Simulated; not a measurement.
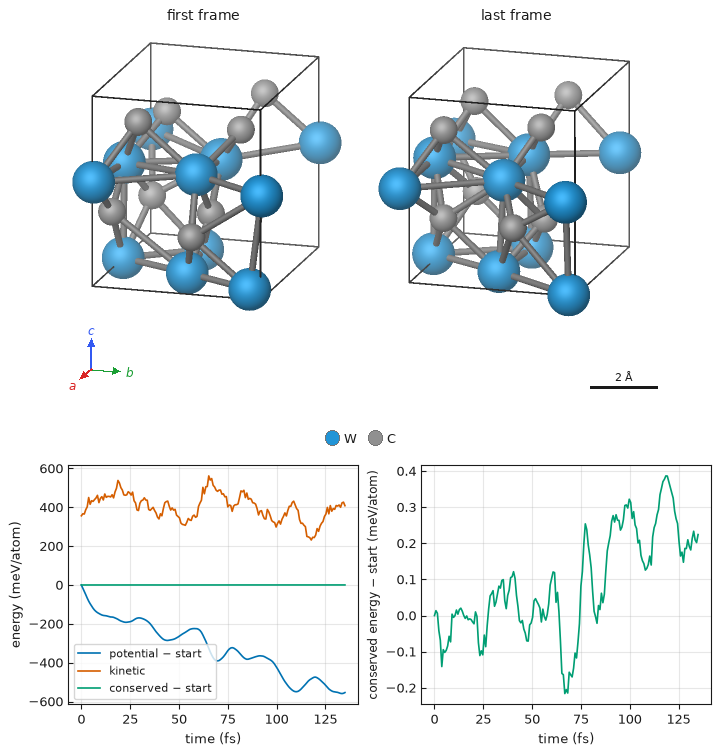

First-principles dynamics of a 16-atom cell of WC, 135 fs long. It starts from the last geometry of an earlier run, with fresh velocities. Style: ball-and-stick. Shown: the simulation cell, from a free direction. Bonds to atoms that aren't drawn are left out.

Theory: DFT PBE, scalar-relativistic, plane waves, PAW. Run with plane-wave cutoff 420 eV; k-point mesh 2 × 2 × 2; Fermi-Dirac smearing 0.36 eV; low-accuracy preset; volume 1.15 times that of the reference cell; Langevin thermostat and barostat (NPT); set temperature 2940 K; time step 0.75 fs; friction 0.02 per fs; target pressure 10 GPa.

> Check the integration.

The conserved quantity stays between −0.22 and 0.39 meV per atom of its start. A straight-line fit has a slope that amounts to +0.35 meV per atom over 135 fs (under 0.1 % of the mean kinetic energy), its mean offset in the second half is under 0.1 %, and the ripple about the line is 0.2 % of the kinetic energy's fluctuation. With a drift under 2 % and a ripple under 7 %, the integration is accurate. Over the second half the temperature averages 2959 K (spread ±520 K). The potential energy still changes at the end, so equilibrium isn't shown. The potential energy in the second half lies on average 445 meV per atom below the first frame. The mean pressure there is 7.1 GPa. The volume ends −10.5 % from the start.

Limits of the set-up: the k-point mesh may be coarse for a cell with partly filled bands; the program's low-accuracy preset was used.

Cost: 21 min on 1 thread of Arm Neoverse V1 (shared host), peak memory 0.54 GiB.

PAW datasets: the set soft_1.
